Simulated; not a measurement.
# A series of single points on Ti₃Nb

System: Ti₃Nb (I4/mmm, 4 atoms in the cell).
Method: Kohn-Sham DFT of a periodic cell, LDA, built-in PAW, no spin polarisation.

The 6 runs differ only in the geometry, by an even scaling of the cell at fixed fractional positions. The structure derives from a Materials Project entry.

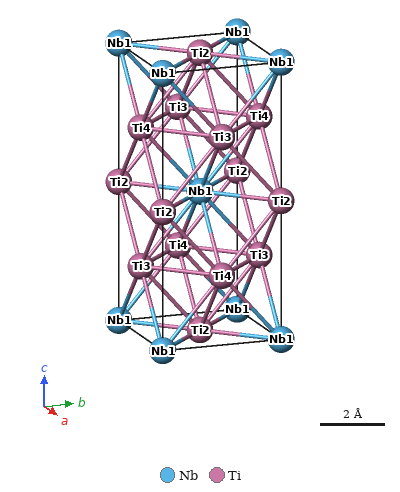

Figure 1. The structure of run 4 (ball-and-stick view of the cell 2 times as large as that of the calculation, set on its symmetry axes, seen slightly off an axis; atoms are numbered from 1 in the order of the input). An atom can appear more than once, as a periodic image.

**Input of run 4**
```yaml
crystal:
  lattice:
    - [-1.977571, 1.977571, 4.491512]
    - [1.977571, -1.977571, 4.491512]
    - [1.977571, 1.977571, -4.491512]
  atoms:
    - { symbol: Nb, position: [0.0, 0.0, 0.0] }
    - { symbol: Ti, position: [0.5, 0.5, 0.0] }
    - { symbol: Ti, position: [0.25, 0.75, 0.5] }
    - { symbol: Ti, position: [0.75, 0.25, 0.5] }
hamiltonian:
  xc: lda
  pseudopotentials: { kind: paw }
kpoints:
  mp_grid: { grid: [9, 9, 9] }
scf:
  occupations: { method: fermi_dirac, width: 0.05 }
output:
  forces: true
  stress: true
  eigenvalues: true
```

Command:
```bash
dft run input.yaml --threads 2 --pin off --max-ram 5632MiB --backend cpu --events-out ev --progress --plain --runs-dir out
```

Lattice vectors (Å) and fractional positions of run 4:
```
  -1.977571    1.977571    4.491512
   1.977571   -1.977571    4.491512
   1.977571    1.977571   -4.491512
Nb  0.000000  0.000000  0.000000
Ti  0.500000  0.500000  0.000000
Ti  0.250000  0.750000  0.500000
Ti  0.750000  0.250000  0.500000
```

Run 2 differs from it as follows:
```diff
-    - [-1.977571, 1.977571, 4.491512]
-    - [1.977571, -1.977571, 4.491512]
-    - [1.977571, 1.977571, -4.491512]
+    - [-1.9508437912, 1.9508437912, 4.4308084506]
+    - [1.9508437912, -1.9508437912, 4.4308084506]
+    - [1.9508437912, 1.9508437912, -4.4308084506]
```

**Results, with one run withheld**

| run | volume per atom (Å³) | free energy per atom, from the lowest run given (meV) | pressure (GPa) |
| --- | --- | --- | --- |
| 1 | 16.511 | 0.00 | −1.89 |
| 2 | 16.863 | ? | ? |
| 3 | 17.214 | 19.84 | −6.99 |
| 4 | 17.565 | 37.63 | −9.20 |
| 5 | 17.917 | 60.03 | −11.20 |
| 6 | 18.619 | 116.95 | −14.65 |

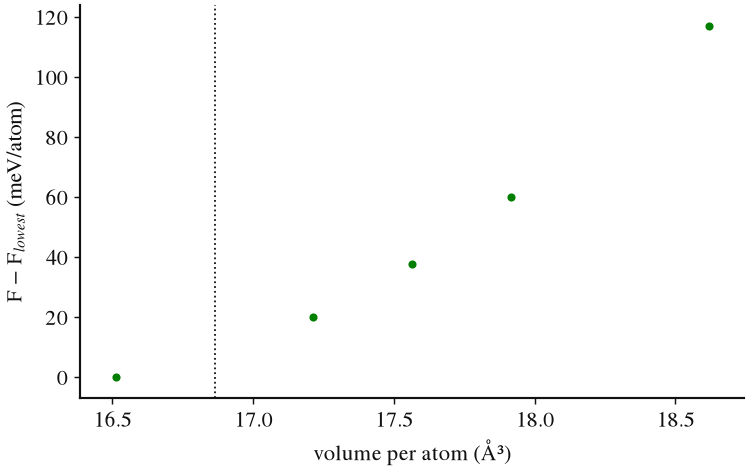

Figure 2. Free energy per atom of the runs given; the dotted line marks run 2.

Estimate the energy of run 2 from the others.

A cubic polynomial in V^(−2/3) (the Birch–Murnaghan form), fitted to the 5 runs given, misses them by at most 0.02 meV per atom. With x = V^(−2/3) − 0.14812 Å⁻², it reads F = 36.302 − 10037 x + 6.7701e+05 x² − 1.1537e+06 x³ (meV per atom). At run 2 it gives 7.15 meV per atom, and the run itself gives 7.12. The slope of the fit gives a pressure −dF/dV of −4.57 GPa there, and the run prints −4.56 GPa. The fit has no minimum inside this range.

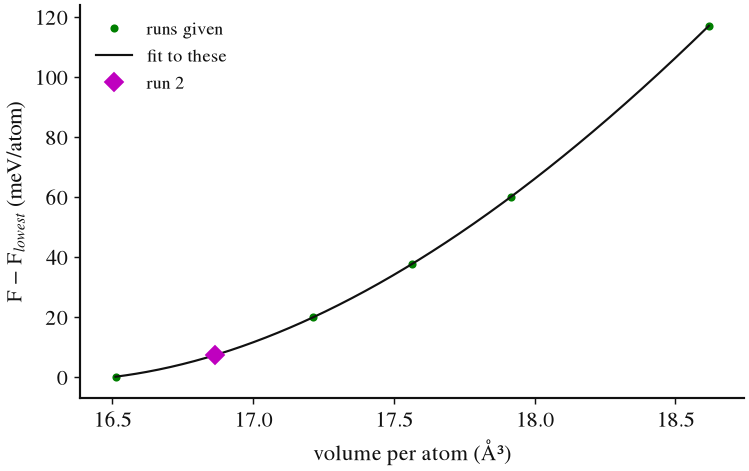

Figure 3. The fit and the withheld run.

**Output, shortened to warnings, some set-up lines, iterations and results (run 2)**
```
Basis set: ecut = 420 eV, 1331 PW (Γ)
Symmetry: 16 space group operations
k-points: 75 of 729
Initial density: superposition of atomic densities (neutral atoms: chi_scale 0, normalization atom), corrected by the library's trained network
[...]
SCF iter   1: F=—  HF=-11793.189320 eV  |F-HF|=—  |Δ(HF+E_count)|=         —  Δρ=7.70e-3  dr2=3.00e-2  ethr=1.77e-3  ⟨swp⟩=4.1  Hψ=8731  notcnv=0
SCF iter   2: F=—  HF=-11793.185188 eV  |F-HF|=—  |Δ(HF+E_count)|=   4.13e-3  Δρ=4.00e-3  dr2=7.80e-3  ethr=6.13e-5  ⟨swp⟩=2.0  Hψ=3084  notcnv=0
SCF iter   3: F=—  HF=-11793.184358 eV  |F-HF|=—  |Δ(HF+E_count)|=   8.29e-4  Δρ=5.79e-4  dr2=1.30e-4  ethr=1.59e-5  ⟨swp⟩=1.9  Hψ=2707  notcnv=0
SCF iter   4: F=—  HF=-11793.184358 eV  |F-HF|=—  |Δ(HF+E_count)|=   3.17e-7  Δρ=1.72e-4  dr2=2.40e-5  ethr=2.65e-7  ⟨swp⟩=2.2  Hψ=3074  notcnv=0
SCF iter   5: F=—  HF=-11793.184352 eV  |F-HF|=—  |Δ(HF+E_count)|=   6.15e-6  Δρ=2.93e-5  dr2=5.68e-7  ethr=4.89e-8  ⟨swp⟩=2.0  Hψ=2774  notcnv=0
SCF iter   6: F=-11793.184352 eV  HF=-11793.184352 eV  |F-HF|=3.08e-8  |Δ(HF+E_count)|=   8.18e-8  Δρ=7.93e-6  dr2=4.87e-8  ethr=2.04e-10  ⟨swp⟩=5.1  Hψ=8015  notcnv=0
SCF 1 converged in 6 iterations: F = -11793.184352 eV  dr2 = 4.87e-8
SCF converged after 6 iterations
Free energy (F): -11793.184352 eV
Harris-Foulkes:  -11793.184352 eV  (|F-HF|=3.08e-8)
Internal energy: -11793.129320 eV  (E = F + TS)
E sigma→0 (E₀):  -11793.156836 eV
Entropy (-TS):   -0.055032 eV (-13.758 meV/atom)
Fermi energy:    14.800893 eV
--- Per-component energies (eV) ---
  E_band       = -512.962219
  E_kinetic    = 1216.129681
  E_local      = -3067.085096  (includes V_loc(G=0)·N_el)
  E_nonlocal   = 161.759982
  E_hartree    = 1190.980684
  E_xc         = -465.159977
  E_vxc        = -578.537523  (∫ρ·V_xc dr)
  E_paw        = -5962.839728  (= ΣΔE_a)
  E_vpaw       = -627.195532  (= ΣTr[D̂ρ^β])
  E_aug_tail   = 0.000303  (compensation charges beyond the density's cutoff)
  E_ewald      = -4868.318714
  E_core_change = 1.403545  (= ΣΔE_core)
  E_smearing   = -0.055032  (= −TS)
  E_closure    = 0.000000  (closes the sum)
  Σ components = -11793.184352   (vs F -11793.184352, Δ=0.00e0)
--- Forces (eV/Å), atoms counted from 1 ---
  atom   1  Nb     0.00000000     0.00000000    -0.00000000
  atom   2  Ti     0.00000000     0.00000000     0.00000000
  atom   3  Ti     0.00000000    -0.00000000     0.00000000
  atom   4  Ti     0.00000000     0.00000000     0.00000000
  max |Σ_I F_I| component: 4.34e-19 eV/Å
--- Stress (GPa, compression-positive) ---
       -4.737201      -0.000000       0.000000
       -0.000000      -4.737201       0.000000
        0.000000       0.000000      -4.217560
  P = ⅓ Tr σ = -4.5640 GPa (-45.640 kbar)
```

Time and hardware: 6 timed runs behind this (LDA single point; inputs of 4 atoms) took 3.7 to 5.2 s of wall time each (median 4.1 s), on 2 threads of Arm Neoverse V2. The hosts were shared with other jobs. The program was a development build.
